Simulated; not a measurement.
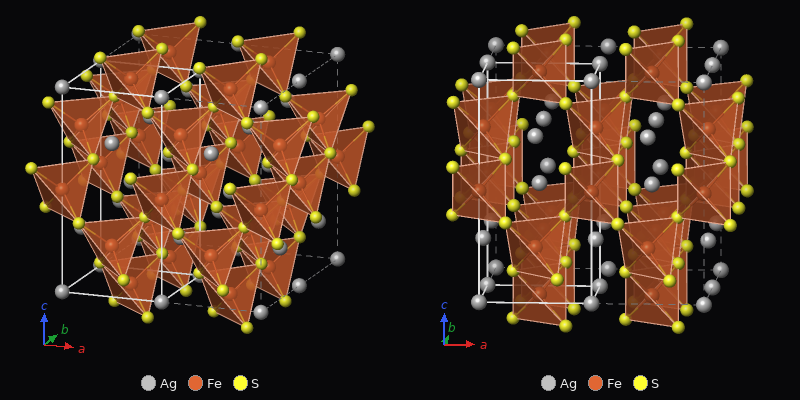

Polyhedra are drawn about Fe (bonds: Fe–S below 2.5 Å); other atoms are plain spheres. Two views of the same piece.

FeAgS2 (space group I-42d, No. 122). Coordinates: the input geometry of an electronic-structure calculation (not necessarily at equilibrium).

Question: What figure surrounds each Fe atom, and what does it share with the other drawn polyhedra?

Answer: Fe: FeS4 tetrahedron, sharing corners with four neighbours.

Question: What is the connectivity of the polyhedra: isolated, groups, chains, layers or framework?

Answer: They form a three-dimensional framework of corner-sharing tetrahedra.

The calculation behind this (8 atoms in its input) took 46 s of wall time on 2 threads (processor not recorded). The program was a development build.
